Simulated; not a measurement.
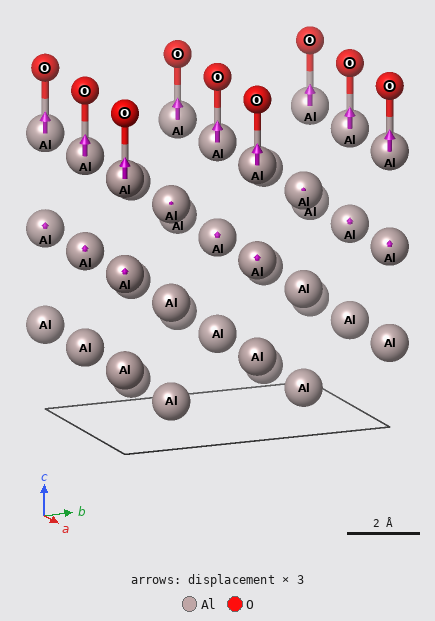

This is a constrained relaxation of a slab of composition Al6O (cut from the Fm-3m phase). The starting structure is drawn; purple arrows show the displacements, 3 times their true length.

The picture is a ball-and-stick view of the 2 × 2 repeat of the cell, outlined in the plane, without the vacuum, seen slightly off an axis.

Case: O put at a top Al site. The slab is the (1 1 0) face of Al with O on it. 3 atoms are held fixed.

The calculation used DFT PBEsol, scalar-relativistic, plane waves, PAW. Set-up: plane-wave cutoff 420 eV; k-point mesh 10 × 7 × 1; occupations gaussian; smearing width 0.1 eV; no spin polarisation; dipole correction; atoms relaxed in a fixed cell; force threshold 0.03 eV/Å; at most 70 steps.

**Which element moves most?**

Aluminium: up to 0.21 Å, against 0.01 Å for oxygen.

**Describe the change and its energy.**

After 5 geometry steps the energy has fallen by 0.487 eV per cell of the calculation. Largest force component left free by the constraints: 3.8 eV/Å at the start, 0.0092 eV/Å at the end. An Al atom moves most: 0.21 Å along the normal (+c). By element the largest moves are Al 0.21 Å, O 0.01 Å. The lattice vectors keep their values. Near-neighbour distances that change, for instance: Al–O 1.880 → 1.662 Å.

Limits of the set-up: the periodic images lie only 2.8 Å apart, so the values are limited by the cell's size.

Run time: the PBEsol relaxation behind this (7 atoms in its input) took 54 s of wall time on one thread of Intel Xeon 6975P-C (Granite Rapids), with a peak memory of 0.53 GiB. Launch command: `dft run input.yaml --threads 1 --pin off --max-ram 2560MiB --backend cpu --events-out ev --progress --plain --runs-dir out`. The host was shared, and the program was a development build.
